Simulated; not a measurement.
## Geometry relaxation, with input and output: SiC (part 2 of 2)

SiC (Fm-3m, 2 atoms in the cell); DFT PBE, scalar-relativistic, plane waves, PAW, no spin polarisation; cutoff 420 eV, 10×10×10 k-mesh, Gaussian smearing of 0.1 eV. The structure was made by swapping elements on the sites of another compound; it need not be a known phase. It belongs to a series of runs on one base structure; here: Ti -> Si on all its sites, cell and atoms relaxed.

Geometry of the input (Å; fractional positions):
```
0.0000  1.8640  1.8640
1.8640  0.0000  1.8640
1.8640  1.8640  0.0000
Si 0.0000  0.0000  0.0000
C  0.5000  0.5000  0.5000
```

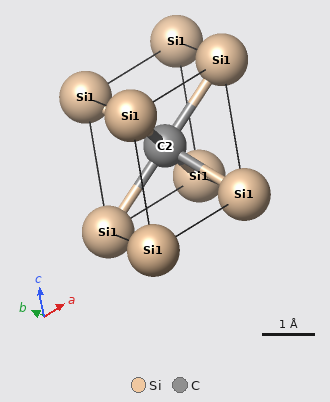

*The geometry at step 3 of the log (ball-and-stick view of the cell of the calculation, seen slightly off an axis; atoms are numbered from 1 in the order of the input).*

Log, continued
```
SCF iter   1: F=—  HF=-885.657261 eV  |F-HF|=—  |Δ(HF+E_count)|=         —  Δρ=3.49e-3  dr2=2.28e-3  ethr=2.85e-5  ⟨swp⟩=1.0  Hψ=2833  notcnv=0
preconditioner: auto → none  [metal: Δε(μ)=0.063 eV  Ē_g=15.056 eV  σ=0.100 eV  W_gap=0.32  n_scr=0 (ndim 8)  ℏωp=25.8 eV  f_vac=0.000  D(μ)=0.59/eV (n_scr^D=0)]
SCF iter   2: F=—  HF=-885.656721 eV  |F-HF|=—  |Δ(HF+E_count)|=   5.40e-4  Δρ=1.52e-3  dr2=4.37e-4  ethr=2.85e-5  ⟨swp⟩=1.1  Hψ=384  notcnv=0
SCF iter   3: F=—  HF=-885.656600 eV  |F-HF|=—  |Δ(HF+E_count)|=   1.20e-4  Δρ=8.05e-5  dr2=3.98e-7  ethr=5.47e-6  ⟨swp⟩=2.3  Hψ=522  notcnv=0
SCF iter   4: F=—  HF=-885.656576 eV  |F-HF|=—  |Δ(HF+E_count)|=   2.42e-5  Δρ=4.36e-6  dr2=2.05e-9  ethr=4.98e-9  ⟨swp⟩=2.5  Hψ=568  notcnv=0
iter 5 did not close the SCF: its close was put off for the readings that it lacked (scf_convergence_deferred on its scf_iter line)
SCF iter   5: F=-885.656576 eV  HF=-885.656576 eV  |F-HF|=8.19e-12  |Δ(HF+E_count)|=  2.82e-11  Δρ=6.41e-7  dr2=2.25e-11  ethr=2.56e-11  ⟨swp⟩=2.3  Hψ=546  notcnv=0
SCF iter   6: F=-885.656576 eV  HF=-885.656576 eV  |F-HF|=0.00e0  |Δ(HF+E_count)|=  1.07e-11  Δρ=3.49e-8  dr2=1.04e-13  ethr=1.00e-12  ⟨swp⟩=1.0  Hψ=940  notcnv=0
SCF 5 converged in 6 iterations: F = -885.656576 eV  dr2 = 1.04e-13
  greatest PAW one-centre occupation: 0.645 electrons in one spin orbital (limit 2), on the C atom at site 1 (counted from 0), in its partial waves of l = 0
relax step   5: F+E_penalty+E_count = -885.65657601 eV  Δ(F+E_penalty+E_count) = -1.216e-3 eV  max|allowed force component| = 1.044e-30 eV/Å  Δτ_max = 0.0000 Å  P = +0.236 GPa  Ω = 16.573 Å³  energy of the carried Pulay correction = -9.840e-3 eV  (6 SCF iters, dr2 threshold 2.00e-7 eV, accepted)
Basis set: ecut = 420 eV, 331 PW (Γ), exchange–correlation on 40×40×40 points (8 copies of the dense FFT grid, shifted against one another)
Initial wavefunctions: pseudopotential atomic-orbital guess (no wavefunctions were taken with the density)
iter 1 solved again at ethr=1.83e-6 eV; its pass at ethr=3.10e-3 eV (dr2=1.47e-4 eV) is discarded
SCF iter   1: F=—  HF=-885.685830 eV  |F-HF|=—  |Δ(HF+E_count)|=         —  Δρ=2.13e-3  dr2=1.57e-4  ethr=1.83e-6  ⟨swp⟩=2.1  Hψ=3680  notcnv=0
preconditioner: auto → none  [metal: Δε(μ)=0.091 eV  Ē_g=15.055 eV  σ=0.100 eV  W_gap=0.45  n_scr=0 (ndim 8)  ℏωp=25.8 eV  f_vac=0.000  D(μ)=0.54/eV (n_scr^D=0)]
SCF iter   2: F=—  HF=-885.685944 eV  |F-HF|=—  |Δ(HF+E_count)|=   1.14e-4  Δρ=1.03e-3  dr2=2.83e-5  ethr=1.83e-6  ⟨swp⟩=2.0  Hψ=514  notcnv=0
SCF iter   3: F=—  HF=-885.685987 eV  |F-HF|=—  |Δ(HF+E_count)|=   4.35e-5  Δρ=9.82e-5  dr2=2.99e-7  ethr=3.54e-7  ⟨swp⟩=2.5  Hψ=552  notcnv=0
SCF iter   4: F=—  HF=-885.685988 eV  |F-HF|=—  |Δ(HF+E_count)|=   3.51e-7  Δρ=2.11e-6  dr2=1.98e-10  ethr=3.73e-9  ⟨swp⟩=2.4  Hψ=573  notcnv=0
iter 5 did not close the SCF: its close was put off for the readings that it lacked (scf_convergence_deferred on its scf_iter line)
SCF iter   5: F=-885.685988 eV  HF=-885.685988 eV  |F-HF|=1.02e-12  |Δ(HF+E_count)|=  1.91e-10  Δρ=1.90e-7  dr2=4.45e-12  ethr=2.47e-12  ⟨swp⟩=2.1  Hψ=567  notcnv=0
SCF iter   6: F=-885.685988 eV  HF=-885.685988 eV  |F-HF|=0.00e0  |Δ(HF+E_count)|=  4.55e-13  Δρ=8.23e-9  dr2=1.11e-14  ethr=1.00e-12  ⟨swp⟩=1.0  Hψ=941  notcnv=0
SCF 6 converged in 6 iterations: F = -885.685988 eV  dr2 = 1.11e-14
relax step   6: F+E_penalty+E_count = -885.68598784 eV  Δ(F+E_penalty+E_count) = -2.941e-2 eV  max|allowed force component| = 1.824e-30 eV/Å  Δτ_max = 0.0000 Å  P = +2.105 GPa  Ω = 16.573 Å³  stress off target by 2.10e0 GPa  SCF on the basis re-selected at this cell (its energy is not comparable with the rows above)  (6 SCF iters)
basis re-selected at this cell: Δ(F+E_penalty+E_count) = -2.941e-2 eV, ΔP = +1.869 GPa vs the last step (what re-selecting the basis moved, of the pressure what is left beyond the Pulay correction that the steps carried, after the strain that the cell walked since its last selection, with what the two solves' SCF thresholds leave and, on support functions, any second-order correction that the steps lacked; it is no measure of the basis error at this ecutwfc). The dense FFT grid was sized anew with the basis: this SCF ran on 20×20×20 points, the steps before it on 18×18×18, so part of this shift can come from that change (see relax.cell in the input reference). This SCF's stress stands 2.10e0 GPa from its target on what of the cell is left free (relax.cell.stress_tol is 5.00e-1 GPa) and its largest allowed force component is 1.82e-30 eV/Å (relax.f_tol is 5.00e-2 eV/Å): not within both, so this SCF does not close the relaxation
Crystal: 2 atoms, lattice volume = 16.718 Å³
iter 1 solved again at ethr=2.03e-5 eV; its pass at ethr=3.10e-3 eV (dr2=1.62e-3 eV) is discarded
SCF iter   1: F=—  HF=-885.687234 eV  |F-HF|=—  |Δ(HF+E_count)|=         —  Δρ=2.91e-3  dr2=1.62e-3  ethr=2.03e-5  ⟨swp⟩=1.0  Hψ=2829  notcnv=0
preconditioner: auto → none  [metal: Δε(μ)=0.097 eV  Ē_g=14.954 eV  σ=0.100 eV  W_gap=0.49  n_scr=0 (ndim 8)  ℏωp=25.7 eV  f_vac=0.000  D(μ)=0.63/eV (n_scr^D=0)]
SCF iter   2: F=—  HF=-885.686850 eV  |F-HF|=—  |Δ(HF+E_count)|=   3.84e-4  Δρ=1.25e-3  dr2=3.03e-4  ethr=2.03e-5  ⟨swp⟩=1.0  Hψ=382  notcnv=0
SCF iter   3: F=—  HF=-885.686768 eV  |F-HF|=—  |Δ(HF+E_count)|=   8.20e-5  Δρ=6.68e-5  dr2=2.52e-7  ethr=3.79e-6  ⟨swp⟩=2.3  Hψ=521  notcnv=0
SCF iter   4: F=—  HF=-885.686763 eV  |F-HF|=—  |Δ(HF+E_count)|=   4.49e-6  Δρ=6.45e-6  dr2=5.82e-9  ethr=3.15e-9  ⟨swp⟩=2.5  Hψ=560  notcnv=0
iter 5 did not close the SCF: its close was put off for the readings that it lacked (scf_convergence_deferred on its scf_iter line)
SCF iter   5: F=-885.686763 eV  HF=-885.686763 eV  |F-HF|=2.76e-11  |Δ(HF+E_count)|=   1.01e-9  Δρ=8.64e-7  dr2=3.88e-11  ethr=7.28e-11  ⟨swp⟩=2.4  Hψ=537  notcnv=0
SCF iter   6: F=-885.686763 eV  HF=-885.686763 eV  |F-HF|=1.14e-13  |Δ(HF+E_count)|=  6.82e-12  Δρ=2.52e-8  dr2=3.43e-14  ethr=1.00e-12  ⟨swp⟩=1.0  Hψ=957  notcnv=0
SCF 7 converged in 6 iterations: F = -885.686763 eV  dr2 = 3.43e-14
relax step   7: F+E_penalty+E_count = -885.68676308 eV  Δ(F+E_penalty+E_count) = -7.752e-4 eV  max|allowed force component| = 8.053e-31 eV/Å  Δτ_max = 0.0000 Å  P = +0.229 GPa  Ω = 16.718 Å³  energy of the carried Pulay correction = -2.661e-4 eV  (6 SCF iters, dr2 threshold 2.00e-7 eV, accepted)
iter 1 solved again at ethr=1.44e-8 eV; its pass at ethr=3.10e-3 eV (dr2=1.16e-6 eV) is discarded
SCF iter   1: F=—  HF=-885.687023 eV  |F-HF|=—  |Δ(HF+E_count)|=         —  Δρ=3.33e-5  dr2=2.80e-8  ethr=1.44e-8  ⟨swp⟩=3.1  Hψ=3984  notcnv=0
preconditioner: auto → none  [metal: Δε(μ)=0.073 eV  Ē_g=14.961 eV  σ=0.100 eV  W_gap=0.37  n_scr=0 (ndim 8)  ℏωp=25.7 eV  f_vac=0.000  D(μ)=0.62/eV (n_scr^D=0)]
SCF iter   2: F=—  HF=-885.687017 eV  |F-HF|=—  |Δ(HF+E_count)|=   5.95e-6  Δρ=1.65e-5  dr2=5.57e-9  ethr=3.50e-10  ⟨swp⟩=2.1  Hψ=565  notcnv=0
iter 3 did not close the SCF: its close was put off for the readings that it lacked (scf_convergence_deferred on its scf_iter line)
SCF iter   3: F=-885.687017 eV  HF=-885.687017 eV  |F-HF|=1.19e-10  |Δ(HF+E_count)|=   1.92e-8  Δρ=1.30e-6  dr2=4.30e-11  ethr=6.96e-11  ⟨swp⟩=2.1  Hψ=541  notcnv=0
iter 4 did not close the SCF: its close was put off for the readings that it lacked (scf_convergence_deferred on its scf_iter line)
SCF iter   4: F=-885.687017 eV  HF=-885.687017 eV  |F-HF|=1.14e-13  |Δ(HF+E_count)|=  1.27e-10  Δρ=7.12e-8  dr2=2.63e-13  ethr=1.00e-12  ⟨swp⟩=2.0  Hψ=563  notcnv=0
iter 5 did not close the SCF: its close was put off for the readings that it lacked (scf_convergence_deferred on its scf_iter line)
SCF iter   5: F=-885.687017 eV  HF=-885.687017 eV  |F-HF|=5.68e-13  |Δ(HF+E_count)|=  2.27e-13  Δρ=7.84e-9  dr2=4.00e-15  ethr=1.00e-12  ⟨swp⟩=1.0  Hψ=376  notcnv=0
iter 6 did not close the SCF: its close was put off for the readings that it lacked (scf_convergence_deferred on its scf_iter line)
SCF iter   6: F=-885.687017 eV  HF=-885.687017 eV  |F-HF|=4.55e-13  |Δ(HF+E_count)|=  1.14e-13  Δρ=8.58e-10  dr2=6.74e-17  ethr=1.00e-12  ⟨swp⟩=1.0  Hψ=376  notcnv=0
SCF iter   7: F=-885.687017 eV  HF=-885.687017 eV  |F-HF|=3.41e-13  |Δ(HF+E_count)|=    0.00e0  Δρ=2.14e-10  dr2=5.73e-18  ethr=1.00e-12  ⟨swp⟩=1.0  Hψ=940  notcnv=0
SCF 8 converged in 7 iterations: F = -885.687017 eV  dr2 = 5.73e-18
relax step   8: F+E_penalty+E_count = -885.68701677 eV  Δ(F+E_penalty+E_count) = -2.537e-4 eV  max|allowed force component| = 1.471e-30 eV/Å  Δτ_max = 0.0000 Å  P = +0.236 GPa  Ω = 16.718 Å³  stress off target by 2.36e-1 GPa  SCF on the basis re-selected at this cell (its energy is not comparable with the rows above)  (7 SCF iters)
basis re-selected at this cell: Δ(F+E_penalty+E_count) = -2.537e-4 eV, ΔP = +0.007 GPa vs the last step (what re-selecting the basis moved, of the pressure what is left beyond the Pulay correction that the steps carried, after the strain that the cell walked since its last selection, with what the two solves' SCF thresholds leave and, on support functions, any second-order correction that the steps lacked; it is no measure of the basis error at this ecutwfc). This SCF's stress stands 2.36e-1 GPa from its target on what of the cell is left free (relax.cell.stress_tol is 5.00e-1 GPa) and its largest allowed force component is 1.47e-30 eV/Å (relax.f_tol is 5.00e-2 eV/Å): within both
SCF converged after 7 iterations
Free energy (F): -885.687017 eV
Harris-Foulkes:  -885.687017 eV  (|F-HF|=3.41e-13)
Internal energy: -885.683920 eV  (E = F + TS)
E sigma→0 (E₀):  -885.685469 eV
Entropy (-TS):   -0.003096 eV (-1.548 meV/atom)
Fermi energy:    13.916055 eV
--- Per-component energies (eV) ---
  E_band       = 54.243510
  E_kinetic    = 139.014242
  E_local      = -53.522806  (includes V_loc(G=0)·N_el)
  E_nonlocal   = 49.679088
  E_hartree    = 19.416892
  E_xc         = -106.463728
  E_vxc        = -110.856093  (∫ρ·V_xc dr)
  E_paw        = -611.704980  (= ΣΔE_a)
  E_vpaw       = -8.904717  (= ΣTr[D̂ρ^β])
  E_aug_tail   = 0.000012  (compensation charges beyond the density's cutoff)
  E_ewald      = -322.102640
  E_smearing   = -0.003096  (= −TS)
  E_closure    = 0.000000  (closes the sum)
  Σ components = -885.687017   (vs F -885.687017, Δ=0.00e0)
--- Forces (eV/Å), atoms counted from 1 ---
  atom   1  Si    -0.00000000    -0.00000000    -0.00000000
  atom   2  C      0.00000000    -0.00000000     0.00000000
  max |Σ_I F_I| component: 2.78e-30 eV/Å
--- Stress (GPa, compression-positive) ---
        0.236103       0.000000       0.000000
        0.000000       0.236103       0.000000
        0.000000       0.000000       0.236103
  P = ⅓ Tr σ = 0.2361 GPa (2.361 kbar)
--- Band table (eV; the first three rows and the last of 47) ---
  k-point 0: bands = ["-4.3901", "13.9778", "13.9778", "13.9778", "21.3097", "22.9152", "22.9152", "22.9152"]
  k-point 1: bands = ["-4.1482", "12.7062", "13.8343", "13.8343", "21.5258", "22.8427", "23.2365", "23.2365"]
  k-point 2: bands = ["-3.4268", "10.0147", "13.5161", "13.5161", "20.8590", "22.1045", "22.1045", "24.0176"]
  k-point 46: bands = ["3.0750", "5.4699", "6.9196", "7.0991", "17.7506", "21.7405", "22.7467", "25.6838"]
--- Relaxed structure (6 steps of the walk, 6 accepted, 2 SCFs on fresh bases) ---
  F+E_penalty+E_count = -885.68701677 eV   max|allowed force component| = 1.471e-30 eV/Å   (the final SCF, on the basis selected at the relaxed cell)
  cell:  # Å, volume = 16.7177 Å³
    - [1.235627711840312e-33, 2.02946876071868, 2.02946876071868]
    - [2.02946876071868, 2.168717727638054e-33, 2.02946876071868]
    - [2.02946876071868, 2.02946876071868, 1.748349528787299e-33]
  atoms:
    - { symbol: Si, position: [-8.879340726257176e-36, 1.3722617486036607e-35, 1.6413326797019698e-35] }
    - { symbol: C, position: [0.5, 0.5, 0.5] }
```

Trajectory as extended XYZ (Å, eV, eV/Å), 8 frames, from step=1 to step=8
```
2
Lattice="0.0000 1.8640 1.8640 1.8640 0.0000 1.8640 1.8640 1.8640 0.0000" Properties=species:S:1:pos:R:3:forces:R:3 step=1 energy=-884.67507 pressure_GPa=108.70
Si    0.0000    0.0000    0.0000    0.0000   0.0000   0.0000
C     1.8640    1.8640    1.8640    0.0000   0.0000   0.0000
2
Lattice="0.0000 1.9197 1.9197 1.9197 0.0000 1.9197 1.9197 1.9197 0.0000" Properties=species:S:1:pos:R:3:forces:R:3 step=2 energy=-885.28186 pressure_GPa=57.96
Si    0.0000    0.0000    0.0000    0.0000   0.0000   0.0000
C     1.9197    1.9197    1.9197    0.0000   0.0000   0.0000
2
Lattice="0.0000 1.9922 1.9922 1.9922 0.0000 1.9922 1.9922 1.9922 0.0000" Properties=species:S:1:pos:R:3:forces:R:3 step=3 energy=-885.62803 pressure_GPa=13.49
Si    0.0000    0.0000    0.0000    0.0000   0.0000   0.0000
C     1.9922    1.9922    1.9922    0.0000   0.0000   0.0000
2
Lattice="0.0000 2.0165 2.0165 2.0165 0.0000 2.0165 2.0165 2.0165 0.0000" Properties=species:S:1:pos:R:3:forces:R:3 step=4 energy=-885.65536 pressure_GPa=2.81
Si    0.0000    0.0000    0.0000    0.0000   0.0000   0.0000
C     2.0165    2.0165    2.0165    0.0000   0.0000   0.0000
2
Lattice="0.0000 2.0236 2.0236 2.0236 0.0000 2.0236 2.0236 2.0236 0.0000" Properties=species:S:1:pos:R:3:forces:R:3 step=5 energy=-885.65658 pressure_GPa=0.24
Si    0.0000    0.0000    0.0000    0.0000   0.0000   0.0000
C     2.0236    2.0236    2.0236    0.0000   0.0000   0.0000
2
Lattice="0.0000 2.0236 2.0236 2.0236 0.0000 2.0236 2.0236 2.0236 0.0000" Properties=species:S:1:pos:R:3:forces:R:3 step=6 energy=-885.68599 pressure_GPa=2.10
Si    0.0000    0.0000    0.0000    0.0000   0.0000   0.0000
C     2.0236    2.0236    2.0236    0.0000   0.0000   0.0000
2
Lattice="0.0000 2.0295 2.0295 2.0295 0.0000 2.0295 2.0295 2.0295 0.0000" Properties=species:S:1:pos:R:3:forces:R:3 step=7 energy=-885.68676 pressure_GPa=0.23
Si    0.0000    0.0000    0.0000    0.0000   0.0000   0.0000
C     2.0295    2.0295    2.0295    0.0000   0.0000   0.0000
2
Lattice="0.0000 2.0295 2.0295 2.0295 0.0000 2.0295 2.0295 2.0295 0.0000" Properties=species:S:1:pos:R:3:forces:R:3 step=8 energy=-885.68702 pressure_GPa=0.24
Si    0.0000    0.0000    0.0000    0.0000   0.0000   0.0000
C     2.0295    2.0295    2.0295    0.0000   0.0000   0.0000
```

Summary

| quantity | value |
| --- | --- |
| outcome | converged |
| space group (tolerance 0.01 Å) | Fm-3m (225) |
| electrons treated | 8 |
| free energy | −885.6870 eV |
| Fermi energy | 13.916 eV |
| gap on the k-point mesh | none (metallic) |
| pressure | 0.24 GPa |
| final volume | 16.72 Å³ |
| largest force (length of the vector) at the end | under 0.001 eV/Å |
| final cell | a = 2.870 Å, b = 2.870 Å, c = 2.870 Å, α = 60.00°, β = 60.00°, γ = 60.00° |
| hardware | 1 thread of Intel Xeon (Emerald Rapids), 32 GiB of memory available, shared host |
| wall time | 2.7 s |
| peak memory | 0.34 GiB |
